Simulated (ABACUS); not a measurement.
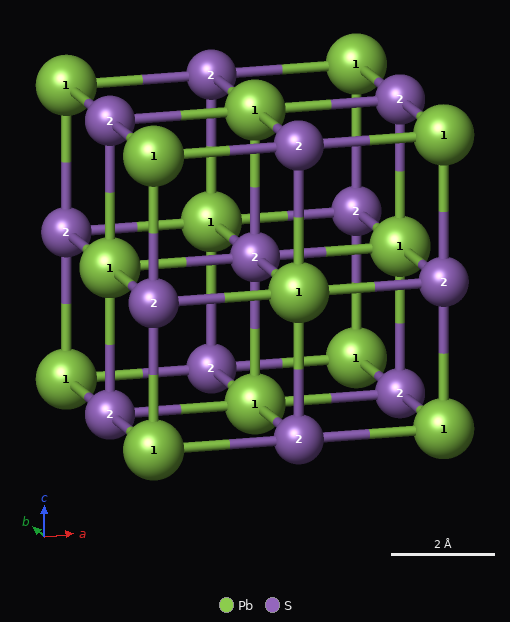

The structure (ball-and-stick view of the cell 4 times as large as that of the calculation, set on its symmetry axes, seen slightly off an axis; atoms are numbered from 1 in the order of the input).

## Electronic-structure run of PbS (part 1 of 2)

PbS (2 atoms in the cell), computed with Kohn-Sham DFT of a periodic cell, LDA-PW92, GBRV ultrasoft 1.5 LDA, no spin polarisation (ABACUS 3.10.1).

The structure derives from an entry of the Crystallography Open Database.

Input
```
INPUT_PARAMETERS
suffix              PbS
calculation         scf
basis_type          pw
pseudo_dir          ./
symmetry            1
dft_functional      LDA_X+LDA_C_PW
ecutwfc             40
pseudo_rcut         10
nspin               1
nbands              20
ks_solver           dav
smearing_method     fd
smearing_sigma      0.00367493
scf_thr             1e-08
scf_nmax            100
mixing_type         broyden
mixing_beta         0.7
cal_force           1
cal_stress          1
ecutrho             320
out_chg             1
out_pot             2
out_elf             0
kpar                4
```

File STRU
```
ATOMIC_SPECIES
Pb 207.2000 pb_lda_v1.uspp.F.UPF
S 32.0600 s_lda_v1.4.uspp.F.UPF

LATTICE_CONSTANT
1.8897261246

LATTICE_VECTORS
0.0000000000 2.9657500000 2.9657500000
2.9657500000 0.0000000000 2.9657500000
2.9657500000 2.9657500000 0.0000000000

ATOMIC_POSITIONS
Direct

Pb
0.0
1
0.0000000000 0.0000000000 0.0000000000 1 1 1

S
0.0
1
0.5000000000 0.5000000000 0.5000000000 1 1 1
```

File KPT
```
K_POINTS
0
Gamma
6 6 6 0 0 0
```

Launched with:
```bash
OMP_NUM_THREADS=1 mpirun -np 4 abacus > log
```

Output
```
ABACUS v3.10.1

               Atomic-orbital Based Ab-initio Computation at UStc

 ------------------------------------------------------------------------------------

 READING GENERAL INFORMATION
                           global_out_dir = OUT.PbS/
                           global_in_card = INPUT
                               pseudo_dir = ./
                              orbital_dir =
                                    DSIZE = 4
                                    GSIZE = 1

 READING UNITCELL INFORMATION
                                    ntype = 2
                  lattice constant (Bohr) = 1.88973
              lattice constant (Angstrom) = 1

 READING ATOM TYPE 1
                               atom label = Pb
                      L=0, number of zeta = 1
                      L=1, number of zeta = 1
                      L=2, number of zeta = 1
             number of atom for this type = 1

 READING ATOM TYPE 2
                               atom label = S
                      L=0, number of zeta = 1
                      L=1, number of zeta = 1
                      L=2, number of zeta = 1
             number of atom for this type = 1

                        TOTAL ATOM NUMBER = 2
DIRECT COORDINATES
    atom                   x                   y                   z     mag                  vx                  vy                  vz
taud_Pb1            0.0000000000        0.0000000000        0.0000000000  0.0000        0.0000000000        0.0000000000        0.0000000000
taud_S1            0.5000000000        0.5000000000        0.5000000000  0.0000        0.0000000000        0.0000000000        0.0000000000

                          Volume (Bohr^3) = 352.071
                             Volume (A^3) = 52.1715

 Lattice vectors: (Cartesian coordinate: in unit of a_0)
                   +0            +2.96575            +2.96575
             +2.96575                  +0            +2.96575
             +2.96575            +2.96575                  +0
 Reciprocal vectors: (Cartesian coordinate: in unit of 2 pi/a_0)
            -0.168591           +0.168591           +0.168591
            +0.168591           -0.168591           +0.168591
            +0.168591           +0.168591           -0.168591
 The esolver type has been set to : ksdft_pw

                PAO radial cut off (Bohr) = 10

 Read in pseudopotential file is pb_lda_v1.uspp.F.UPF
                     pseudopotential type = US
          exchange-correlation functional = PZ
                 nonlocal core correction = 1
                        valence electrons = 14
                                     lmax = 2
                           number of zeta = 3
                     number of projectors = 6
                           L of projector = 0
                           L of projector = 0
                           L of projector = 1
                           L of projector = 1
                           L of projector = 2
                           L of projector = 2
 XC functional updated to : LDA_X+LDA_C_PW
          exchange-correlation functional = LDA_X+LDA_C_PW
                PAO radial cut off (Bohr) = 10

 Read in pseudopotential file is s_lda_v1.4.uspp.F.UPF
                     pseudopotential type = US
          exchange-correlation functional = PZ
                 nonlocal core correction = 1
                        valence electrons = 6
                                     lmax = 2
                           number of zeta = 2
                     number of projectors = 6
                           L of projector = 0
                           L of projector = 0
                           L of projector = 1
                           L of projector = 1
                           L of projector = 2
                           L of projector = 2
 XC functional updated to : LDA_X+LDA_C_PW
          exchange-correlation functional = LDA_X+LDA_C_PW
     initial pseudo atomic orbital number = 13

 SETUP THE ELECTRONS NUMBER
            electron number of element Pb = 14
      total electron number of element Pb = 14
             electron number of element S = 6
       total electron number of element S = 6
            AUTOSET number of electrons:  = 20
                           occupied bands = 10
                                   NBANDS = 20
                                   NLOCAL = 18

%%%%%%%%%%%%%%%%%%%%%%%%%%%%%%%%%%%%%%%%%%%%%%%%%%%%%%%%%%%%%%%%%%%%%%%%%%%%%%%%%%%%%%%%%%%%%%%%%%%%%%%%%%
 Warning: the number of valence electrons in pseudopotential > 4 for Pb: [Xe] 4f14 5d10 6s2 6p2
 Pseudopotentials with additional electrons can yield (more) accurate outcomes, but may be less efficient.
 If you're confident that your chosen pseudopotential is appropriate, you can safely ignore this warning.
%%%%%%%%%%%%%%%%%%%%%%%%%%%%%%%%%%%%%%%%%%%%%%%%%%%%%%%%%%%%%%%%%%%%%%%%%%%%%%%%%%%%%%%%%%%%%%%%%%%%%%%%%%

 SETUP THE PLANE WAVE BASIS
 energy cutoff for charge/potential (unit:Ry) = 160
            fft grid for charge/potential = [ 32, 32, 32 ]
                        fft grid division = [ 1, 1, 1 ]
        big fft grid for charge/potential = [ 45, 45, 45 ]
                                     nbxx = 91125
                                     nrxx = 32768

 SETUP PLANE WAVES FOR CHARGE/POTENTIAL
                    number of plane waves = 12039
                         number of sticks = 685

 PARALLEL PW FOR CHARGE/POTENTIAL
     PROC   COLUMNS(POT)             PW
        1            685          12039
 --------------- sum -------------------
        1            685          12039
                            number of |g| = 171
                                  max |g| = 14.4105
                                  min |g| = 0

 energy cutoff for dense charge/potential (unit:Ry) = 320
      fft grid for dense charge/potential = [ 45, 45, 45 ]
                                     nrxx = 91125

 SETUP PLANE WAVES FOR dense CHARGE/POTENTIAL
                    number of plane waves = 34015
                         number of sticks = 1393

 PARALLEL PW FOR dense CHARGE/POTENTIAL
     PROC   COLUMNS(POT)             PW
        1           1393          34015
 --------------- sum -------------------
        1           1393          34015
                            number of |g| = 341
                                  max |g| = 28.8778
                                  min |g| = 0

----------- Double Check Mixing Parameters Begin ------------
mixing_type: broyden
mixing_beta: 0.7
mixing_gg0: 1
mixing_gg0_min: 0.1
mixing_ndim: 8
----------- Double Check Mixing Parameters End ------------

 LATTICE VECTORS: (CARTESIAN COORDINATE: IN UNIT OF A0)
                   +0            +2.96575            +2.96575
             +2.96575                  +0            +2.96575
             +2.96575            +2.96575                  +0
                       right hand lattice = 1
                                   NORM_A = 4.1942
                                   NORM_B = 4.1942
                                   NORM_C = 4.1942
                           ALPHA (DEGREE) = 60
                           BETA  (DEGREE) = 60
                           GAMMA (DEGREE) = 60

 The lattice vectors have been changed (STRU_SIMPLE.cif)

(for optimal symmetric configuration:)
                             BRAVAIS TYPE = 3
                     BRAVAIS LATTICE NAME = 03. Cubic F (face-centered)
                                    ibrav = 3
                                    IBRAV = 3
                                  BRAVAIS = FACE CENTERED CUBIC
                       LATTICE CONSTANT A = 5.9315
Original cell was already a primitive cell.
                        ROTATION MATRICES = 48
              PURE POINT GROUP OPERATIONS = 48
                   SPACE GROUP OPERATIONS = 48
                              POINT GROUP = O_h
               POINT GROUP IN SPACE GROUP = O_h

 SETUP K-POINTS
                                    nspin = 1
                   Input type of k points = Monkhorst-Pack(Gamma)
                                   nkstot = 216
                       right hand lattice = 1
(for reciprocal lattice: )
                             BRAVAIS TYPE = 2
                     BRAVAIS LATTICE NAME = 02. Cubic I (body-centered)
                                    ibrav = 2
                       right hand lattice = 1
(for k-lattice: )
                             BRAVAIS TYPE = 2
                     BRAVAIS LATTICE NAME = 02. Cubic I (body-centered)
                                    ibrav = 2
                       right hand lattice = 1
                        ROTATION MATRICES = 48
                               nkstot_ibz = 16
K-POINTS REDUCTION ACCORDING TO SYMMETRY
     IBZ    DIRECT_X    DIRECT_Y    DIRECT_Z  WEIGHT  ibz2bz
       1  0.00000000  0.00000000  0.00000000  0.0046       0
       2  0.16666667  0.16666667  0.16666667  0.0370       1
       3  0.33333333  0.33333333  0.33333333  0.0370       2
       4  0.50000000  0.50000000  0.50000000  0.0185       3
       5  0.16666667  0.16666667  0.00000000  0.0278       7
       6  0.33333333  0.33333333  0.16666667  0.1111       8
       7  0.50000000  0.50000000  0.33333333  0.1111       9
       8  0.50000000  0.33333333  0.33333333  0.1111      10
       9  0.33333333  0.16666667  0.16666667  0.0556      11
      10  0.33333333  0.33333333  0.00000000  0.0278      14
      11  0.50000000  0.50000000  0.16666667  0.1111      15
      12 -0.33333333  0.33333333  0.33333333  0.0556      16
      13  0.50000000  0.50000000  0.00000000  0.0139      21
      14  0.50000000  0.33333333  0.16666667  0.1111      51
      15  0.50000000  0.33333333 -0.33333333  0.1111      52
      16  0.50000000  0.33333333 -0.16666667  0.0556      58

                               nkstot now = 16
[... K-POINTS DIRECT COORDINATES: 16 rows ...]

           k-point number in this process = 4
       minimum distributed K point number = 4
[... stars of the k points ...]

[... K-POINTS CARTESIAN COORDINATES: 4 rows ...]

[... K-POINTS DIRECT COORDINATES: 4 rows ...]

 SETUP PLANE WAVES FOR WAVE FUNCTIONS
     energy cutoff for wavefunc (unit:Ry) = 40
              fft grid for wave functions = [ 32, 32, 32 ]
                    number of plane waves = 1893
                         number of sticks = 199

 PARALLEL PW FOR WAVE FUNCTIONS
     PROC   COLUMNS(POT)             PW
        1            199           1893
 --------------- sum -------------------
        1            199           1893

 SETUP NONLOCAL PSEUDOPOTENTIALS IN PLANE WAVE BASIS
 Pb non-local projectors:
 projector 1 L=0
 projector 2 L=0
 projector 3 L=1
 projector 4 L=1
 projector 5 L=2
 projector 6 L=2
 S non-local projectors:
 projector 1 L=0
 projector 2 L=0
 projector 3 L=1
 projector 4 L=1
 projector 5 L=2
 projector 6 L=2
      TOTAL NUMBER OF NONLOCAL PROJECTORS = 36
```
